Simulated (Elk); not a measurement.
## Energy of Ta along an even scaling of the cell

System: Ta (Im-3m, 1 atom in the cell).
Method: Kohn-Sham DFT of a periodic cell, LDA, APW+lo converged, no spin polarisation (Elk 11.2.3 (patched build)).

The 7 runs differ only in the geometry, by an even scaling of the cell at fixed fractional positions. The structure derives from an entry of the Crystallography Open Database.

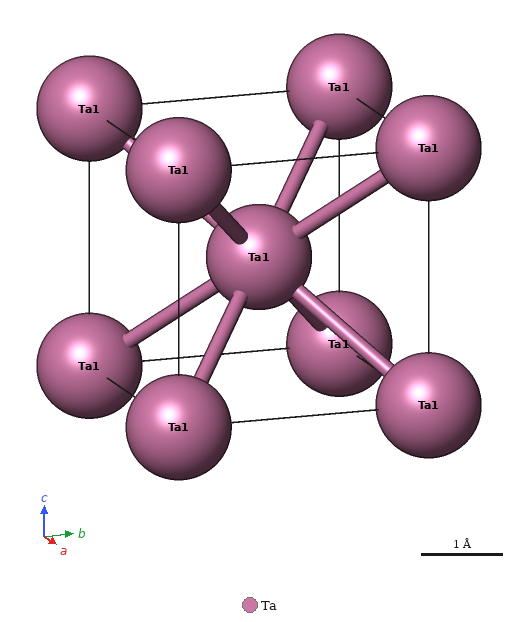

Figure 1. The structure of run 4 (ball-and-stick view of the cell 2 times as large as that of the calculation, set on its symmetry axes, seen slightly off an axis; atoms are numbered from 1 in the order of the input). An atom can appear more than once, as a periodic image.

**Input of run 4**
```
tasks
  0

xctype
  3

rgkmax
  10.0

gmaxvr
  20.0

lmaxapw
  10

lmaxo
  8

nrmtscf
  1.5

nxlo
  2

lorbcnd
  .true.

nempty
  8

epspot
  1e-06

epsengy
  1e-05

maxscl
  120

stype
  3

swidth
  0.001837466

tforce
  .true.

sppath
  './'

avec
  -3.12046695507 3.12046695507 3.12046695507
  3.12046695507 -3.12046695507 3.12046695507
  3.12046695507 3.12046695507 -3.12046695507

atoms
  1
  'Ta.in'
  1
  0.0000000000 0.0000000000 0.0000000000   0.000 0.000 0.000

ngridk
  11 11 11
```

Command:
```bash
OMP_NUM_THREADS=2 elk
```

Run 3 differs from it as follows:
```diff
-  -3.12046695507 3.12046695507 3.12046695507
-  3.12046695507 -3.12046695507 3.12046695507
-  3.12046695507 3.12046695507 -3.12046695507
+  -3.09952359286 3.09952359286 3.09952359286
+  3.09952359286 -3.09952359286 3.09952359286
+  3.09952359286 3.09952359286 -3.09952359286
```

**Results, with one run withheld**

| run | volume per atom (Å³) | free energy per atom, from the lowest run given (meV) |
| --- | --- | --- |
| 1 | 16.930 | 2.69 |
| 2 | 17.290 | 0.00 |
| 3 | 17.650 | ? |
| 4 | 18.010 | 24.75 |
| 5 | 18.371 | 50.07 |
| 6 | 18.731 | 82.76 |
| 7 | 19.091 | 122.20 |

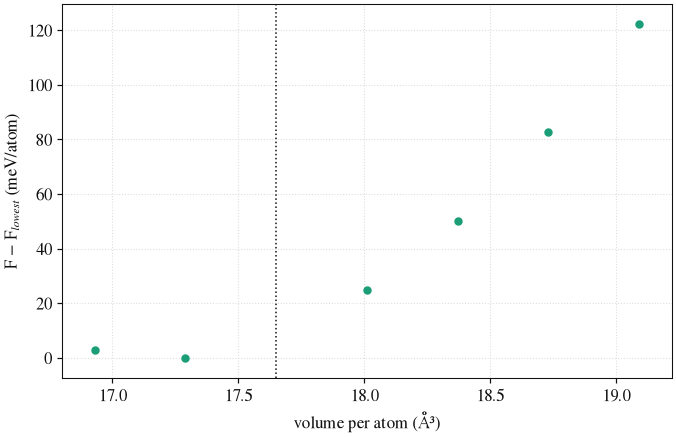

Figure 2. Free energy per atom of the runs given; the dotted line marks run 3.

Fit the runs given and predict run 3.

A cubic polynomial in V^(−2/3) (the Birch–Murnaghan form), fitted to the 6 runs given, misses them by at most 0.04 meV per atom. With x = V^(−2/3) − 0.14536 Å⁻², it reads F = 26.759 − 11408 x + 1.1957e+06 x² + 1.1997e+06 x³ (meV per atom). At run 3 it gives 7.74 meV per atom, and the run itself gives 7.74. The fit has its minimum at 17.197 Å³ per atom, where V d²F/dV² gives 226 GPa: the bulk modulus at this level, since symmetry fixes the shape and the positions.

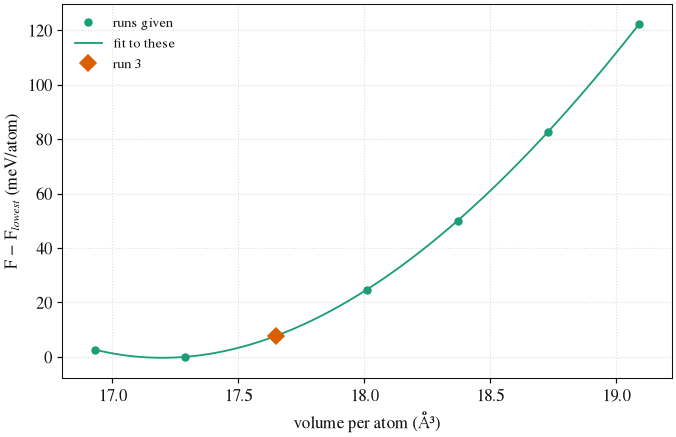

Figure 3. The fit and the withheld run.

**End of the output (run 3)**
```
[...]
 electron-nuclear            :     -35912.647741448
 Hartree                     :      4641.4791983487
 Madelung                    :     -19504.449051173
 xc potential                :     -409.28032017467
 exchange                    :     -300.80239481277
 correlation                 :     -7.5447721662554
 electron entropic           :    -0.25773831758953E-03
 total energy                :     -15616.908529263



Charges :
 core                        :    46.00000000
 valence                     :    27.00000000
 interstitial                :    1.949787241
 muffin-tins (core leakage)
  species : 1 (Ta)
   atom 1                    :    71.05021276     (  0.4119684363E-06)
 total in muffin-tins        :    71.05021276
 total calculated charge     :    73.00008420
 total charge                :    73.00000000
 error                       :   0.8419912925E-04

┌──────────────────────────────┐
│ Self-consistent loop stopped │
└──────────────────────────────┘

Wrote STATE.OUT

Forces :
 species :    1 (Ta)
  atom :    1
   Hellmann-Feynman          :    -0.00000000   -0.00000000   -0.00000000
   IBS                       :     0.00000000    0.00000000    0.00000000
   total force               :     0.00000000    0.00000000    0.00000000
   total magnitude           :     0.00000000
```

Notes: Spin–orbit coupling is left out, which matters for Ta.

Cost: 7 timed runs behind this (LDA equation of state) took 20 s of wall time each, on 2 threads of Arm Neoverse V1. The hosts were shared with other jobs, which can slow a run.
